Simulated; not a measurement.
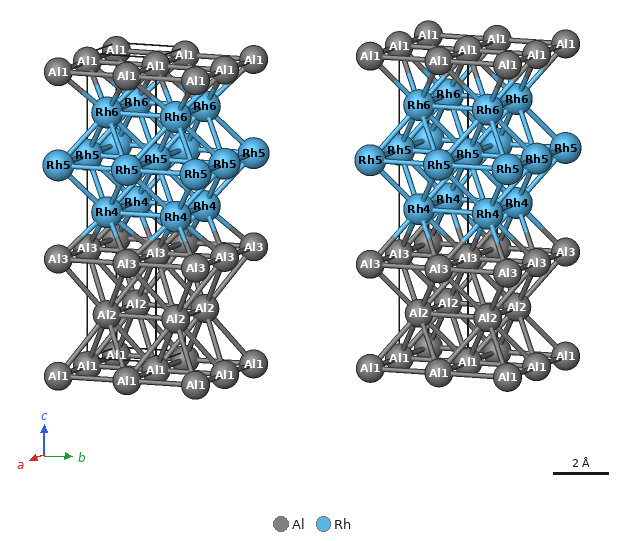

Two geometries of crystalline AlRh (set up in P4/mmm), drawn at one scale. One is the start of a relaxation, the other its converged end. A ball-and-stick model of the cell of the calculation, repeated 2 × 2 × 1 with one cell outlined, seen slightly off an axis.

Level of theory: DFT PBEsol, scalar-relativistic, plane waves, PAW. (plane-wave cutoff 420 eV; k-point mesh 12 × 12 × 4; occupations gaussian; smearing width 0.1 eV; no spin polarisation; cell and atoms relaxed; force threshold 0.01 eV/Å; at most 45 steps)

**Which one is relaxed?**

The left one is the relaxed one. Case: superlattice of 3 and 3 planes along [0 0 1]. The largest moves relative to the cell, 0.29 Å, are those of Al1 and Al3. Al3 goes along +c. By element the largest moves are Al 0.29 Å, Rh 0.03 Å. The volume changes by −2.4 %, with a = b 2.756 → 2.757 Å (0.0 %), c 11.693 → 11.402 Å (−2.5 %). Some distances before and after: Al1–Rh6 2.756 → 2.546 Å, Al1–Al2 2.756 → 2.935 Å, Rh4–Rh5 2.756 → 2.701 Å. The space group stays P4/mmm (No. 123). After 4 accepted moves (5 points after the start) the energy has fallen by 122 meV per atom. Largest force component: 2 eV/Å at the start, 0.0019 eV/Å at the end. Pressure: −8.60 GPa at the start and −0.04 GPa at the end. At 1 point the geometry stayed and the basis and grid were re-selected for the new cell (energy shift of 0.1 meV per atom at most each time). Cost: 43 s on 2 threads of Arm Neoverse V1, on a shared host, peak memory 0.5 GiB.
